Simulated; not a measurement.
# Y₂C: a failed or faulty run and its cure

System: Y₂C (R-3m, 3 atoms in the cell).
Method of run 1: DFT, gga, plane waves, PAW.

The structure derives from an entry of the Crystallography Open Database. Text and figures count atoms from 1; the logs count them from 0 in places.

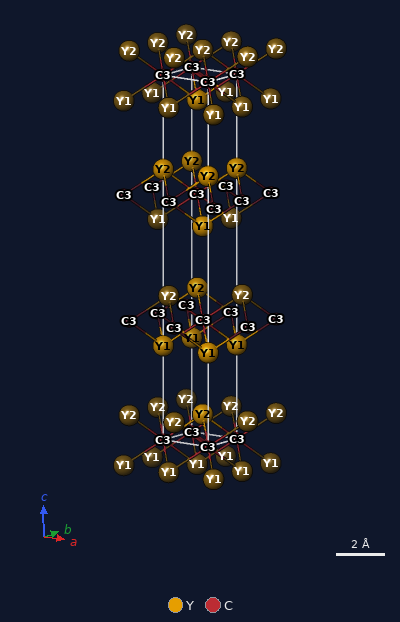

Figure 1. The structure as given in the input (ball-and-stick view of the cell 3 times as large as that of the calculation, set on its symmetry axes, seen slightly off an axis; neighbours outside the cell are drawn fainter; atoms are numbered from 1 in the order of the input). An atom can appear more than once, as a periodic image. Near neighbours in the periodic cell (some may lie outside the picture): Y has 3 C at 2.16 Å; C has 6 Y at 2.16 Å.

Input file, run 1:
```yaml
crystal:
  lattice:
    - [1.5699847481, 0.9064311169, 5.1870397628]
    - [-1.5699847481, 0.9064311169, 5.1870397628]
    - [0.0, -1.8128622339, 5.1870397628]
  atoms:
    - { symbol: "Y", position: [0.25793, 0.25793, 0.25793] }
    - { symbol: "Y", position: [0.74207, 0.74207, 0.74207] }
    - { symbol: C, position: [0.0, 0.0, 0.0] }
kpoints:
  mp_grid: { grid: [12, 12, 12] }
scf:
  occupations: { method: fermi_dirac, width: 0.05 }
  max_iter: 80
hamiltonian:
  xc: gga
  pseudopotentials: { kind: paw }
output:
  forces: true
  stress: true
relax:
  f_tol: 0.01
  max_steps: 30
  cell: { stress_tol: 0.29, fix: [volume] }
```

Command:
```bash
dft run input.yaml --threads 1 --pin off --max-ram 3072MiB --backend cpu --events-out ev --progress --plain --runs-dir out
```

Hardware: 1 thread of Intel Xeon (Granite Rapids), 32 GiB of memory available, shared host.

Output (run 1):
```
Error: YAML parse error: error: line 16 column 7: hamiltonian.xc: unknown variant `gga`, expected one of `lda`, `lda-pw`, `pw92`, `pbe`, `pbesol`, `rpbe`, `revpbe`, `blyp`, `pbe0`, `revpbe0`, `b3lyp`, `b3lyp5`, `hse06`, `wpbeh`, `hiss`, `lc_wpbe`, `cam_b3lyp`, `hf`, `r2scan`, `r2scanh`, `r2scan0`, `r2scan50`
  --> <input>:16:7
   |
14 |   max_iter: 80
15 | hamiltonian:
16 |   xc: gga
   |       ^ hamiltonian.xc: unknown variant `gga`, expected one of `lda`, `lda-pw`, `pw92`, `pbe`, `pbesol`, `rpbe`, `revpbe`, `blyp`, `pbe0`, `revpbe0`, `b3lyp`, `b3lyp5`, `hse06`, `wpbeh`, `hiss`, `lc_wpbe`, `cam_b3lyp`, `hf`, `r2scan`, `r2scanh`, `r2scan0`, `r2scan50`
17 |   pseudopotentials: { kind: paw }
18 | output:
   |
```

### What should be changed in this input?

A setting was made wrong on purpose: an unknown functional (`hamiltonian.xc`). The program refused the input: “YAML parse error: error: line 16 column 7: hamiltonian.xc: unknown variant `gga`, expected one of `lda`, `lda-pw`, `pw92`, `pbe`, `pbesol`, `rpbe`, `revpbe`, `blyp`, `pbe0`, `revpbe0`, `b3lyp`, `b3lyp5`, `hse06`, `wpbeh`, `hiss`, `lc_wpbe`, `cam_b3lyp`, `hf`, `r2scan`, `r2scanh`, `r2scan0`, `r2scan50` --> …”

A run of the same system that converges differs from this input as follows (lines with − go, lines with + come):
```diff
-  max_iter: 80
-  xc: gga
+  xc: pbesol
```

Output, shortened to warnings, some set-up lines, iterations and results (run 2):
```
Basis set: ecut = 420 eV, 857 PW (Γ), FFT grids on a1−a3, a2−a3, a3, exchange–correlation on 48×48×80 points (8 copies of the dense FFT grid, shifted against one another)
Symmetry: 12 space group operations
k-points: 189 of 1728
Initial density: superposition of atomic densities (neutral atoms: chi_scale 0, normalization atom), corrected by the library's trained network
[...]
SCF iter   1: F=—  HF=-7834.594194 eV  |F-HF|=—  |Δ(HF+E_count)|=         —  Δρ=1.12e-2  dr2=5.25e-2  ethr=1.77e-3  ⟨swp⟩=5.9  Hψ=15731  notcnv=0
SCF iter   2: F=—  HF=-7834.583322 eV  |F-HF|=—  |Δ(HF+E_count)|=   1.09e-2  Δρ=5.76e-3  dr2=1.93e-2  ethr=2.02e-4  ⟨swp⟩=1.4  Hψ=4845  notcnv=0
SCF iter   3: F=—  HF=-7834.579079 eV  |F-HF|=—  |Δ(HF+E_count)|=   4.24e-3  Δρ=1.64e-3  dr2=1.59e-3  ethr=7.44e-5  ⟨swp⟩=2.2  Hψ=4716  notcnv=0
SCF iter   4: F=—  HF=-7834.578753 eV  |F-HF|=—  |Δ(HF+E_count)|=   3.27e-4  Δρ=3.50e-4  dr2=6.39e-5  ethr=6.10e-6  ⟨swp⟩=2.0  Hψ=3970  notcnv=0
SCF iter   5: F=—  HF=-7834.578738 eV  |F-HF|=—  |Δ(HF+E_count)|=   1.41e-5  Δρ=7.72e-5  dr2=3.18e-6  ethr=2.46e-7  ⟨swp⟩=2.4  Hψ=4213  notcnv=0
[... 43 lines ...]
SCF iter   2: F=—  HF=-7835.394566 eV  |F-HF|=—  |Δ(HF+E_count)|=   1.43e-5  Δρ=2.23e-4  dr2=2.56e-6  ethr=6.13e-8  ⟨swp⟩=2.0  Hψ=3981  notcnv=0
SCF iter   3: F=—  HF=-7835.394571 eV  |F-HF|=—  |Δ(HF+E_count)|=   5.84e-6  Δρ=5.01e-5  dr2=1.35e-7  ethr=9.83e-9  ⟨swp⟩=2.0  Hψ=3953  notcnv=0
SCF iter   4: F=-7835.394572 eV  HF=-7835.394572 eV  |F-HF|=3.38e-10  |Δ(HF+E_count)|=   2.99e-7  Δρ=1.80e-6  dr2=4.01e-10  ethr=3.88e-12  ⟨swp⟩=3.7  Hψ=13077  notcnv=0
SCF 7 converged in 4 iterations: F = -7835.394572 eV  dr2 = 4.01e-10
relax step   7: F+E_penalty+E_count = -7835.39457168 eV  Δ(F+E_penalty+E_count) = -5.519e-3 eV  max|allowed force component| = 2.813e-3 eV/Å  Δτ_max = 0.0000 Å  P = +38.421 …
basis re-selected at this cell: Δ(F+E_penalty+E_count) = -5.519e-3 eV, ΔP = +0.121 GPa vs the last step (what re-selecting the basis moved, of the pressure what is left beyond the Pulay correction that the steps carried, after the strain that the cell walked since its last selection, with what the …
SCF converged after 4 iterations
Free energy (F): -7835.394572 eV
Harris-Foulkes:  -7835.394572 eV  (|F-HF|=3.38e-10)
Internal energy: -7835.372583 eV  (E = F + TS)
E sigma→0 (E₀):  -7835.383577 eV
Entropy (-TS):   -0.021989 eV (-7.330 meV/atom)
Fermi energy:    15.953578 eV
--- Per-component energies (eV) ---
  E_band       = -44.103563
  E_kinetic    = 724.183573
  E_local      = -885.400430  (includes V_loc(G=0)·N_el)
  E_nonlocal   = 133.142489
  E_hartree    = 285.145389
  E_xc         = -401.199157
  E_vxc        = -469.182071  (∫ρ·V_xc dr)
  E_paw        = -5643.177292  (= ΣΔE_a)
  E_vpaw       = -117.138033  (= ΣTr[D̂ρ^β])
  E_aug_tail   = 0.000013  (compensation charges beyond the density's cutoff)
  E_ewald      = -2048.385813
  E_core_change = 0.318646  (= ΣΔE_core)
  E_smearing   = -0.021989  (= −TS)
  E_closure    = -0.000000  (closes the sum)
  Σ components = -7835.394572   (vs F -7835.394572, Δ=0.00e0)
--- Forces (eV/Å), atoms counted from 1 ---
  atom   1  Y      0.00000000    -0.00000000     0.00281302
  atom   2  Y     -0.00000000     0.00000000    -0.00281302
  atom   3  C      0.00000000    -0.00000000     0.00000000
  max |Σ_I F_I| component: 1.05e-30 eV/Å
--- Stress (GPa, compression-positive) ---
       38.520516       0.000000      -0.000000
        0.000000      38.520516       0.000000
       -0.000000       0.000000      38.221027
  P = ⅓ Tr σ = 38.4207 GPa (384.207 kbar)
--- Relaxed structure (6 steps of the walk, 6 accepted, 1 SCFs on fresh bases) ---
  F+E_penalty+E_count = -7835.39457168 eV   max|allowed force component| = 2.813e-3 eV/Å   (the final SCF, on the basis selected at the relaxed cell)
  cell:  # Å, volume = 44.2895 Å³
    - [1.6876763923704567, 0.9743804194256359, 4.488818991985774]
    - [-1.6876763923704567, 0.9743804194256359, 4.488818991985774]
[...]
```

The two runs side by side:

```tsv
quantity	run 1	run 2
outcome	refused	converged
free energy per atom (eV)	–	−2611.7982
pressure (GPa)	–	38.42
volume per atom (Å³)	–	14.76
largest force (eV/Å)	–	0.003
SCF iterations	–	39
irreducible k-points	–	189
```

Notes on run 2: The cell is under a pressure of 38 GPa at this level, so it is not at its volume of zero pressure.
